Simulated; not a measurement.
System: CdCl₂, space group R-3m (No. 166), 3 atoms in the primitive cell; a = 3.850 Å, c = 17.460 Å (hexagonal axes). The screening parameter of a hybrid of HSE form with 25 % short-range exact exchange is varied; a larger ω cuts the exact exchange off at shorter range. Method: built-in PAW, no spin polarisation, no spin-orbit coupling, 4×4×4 k mesh, 420 eV cutoff, Fermi-Dirac smearing of 0.05 eV.

At ω = 0.2 Å⁻¹ the lowest conduction levels at the points plotted lie 4.83 eV (Γ), 5.87 eV (F), 6.01 eV (Z) and 6.49 eV (L) above the valence top at F.

Q: How does each level move from ω = 0.1 Å⁻¹ to ω = 0.3 Å⁻¹?

A: Γ falls by 0.59 eV, F falls by 0.63 eV, Z falls by 0.63 eV and L falls by 0.64 eV. The lowest is the one at Γ, over the whole range, so among these points the gap stays indirect.

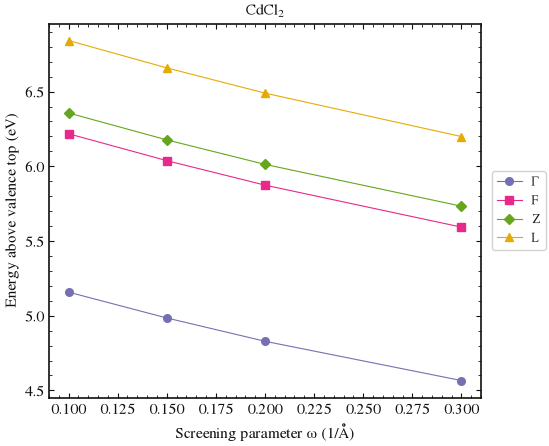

Lowest conduction level at each named k point, counted from the valence-band top at F. In reduced coordinates of the cell that was run, F is (0.5, 0.5, 0), Z is (0.5, 0.5, 0.5) and L is (0.5, 0, 0).

| screening | Γ (eV) | F (eV) | Z (eV) | L (eV) |
| --- | --- | --- | --- | --- |
| ω = 0.1 Å⁻¹ | 5.16 | 6.22 | 6.36 | 6.84 |
| ω = 0.15 Å⁻¹ | 4.99 | 6.04 | 6.18 | 6.66 |
| ω = 0.2 Å⁻¹ | 4.83 | 5.87 | 6.01 | 6.49 |
| ω = 0.3 Å⁻¹ | 4.57 | 5.59 | 5.73 | 6.20 |

The k mesh is coarse, so the values aren't converged, least of all with exact exchange. The cell's inner coordinates are idealised or old. The PAW data sets were made with another functional.

Time and hardware: 4 timed runs behind this (inputs of 3 atoms) took 14 to 15 s of wall time each, on 2 threads of Intel Xeon 6975P-C (Granite Rapids). Launch command: `dft run input.yaml --threads 2 --pin off --max-ram 5632MiB --backend cpu --events-out ev --progress --plain --runs-dir out`. The hosts were shared, and the program was a development build.
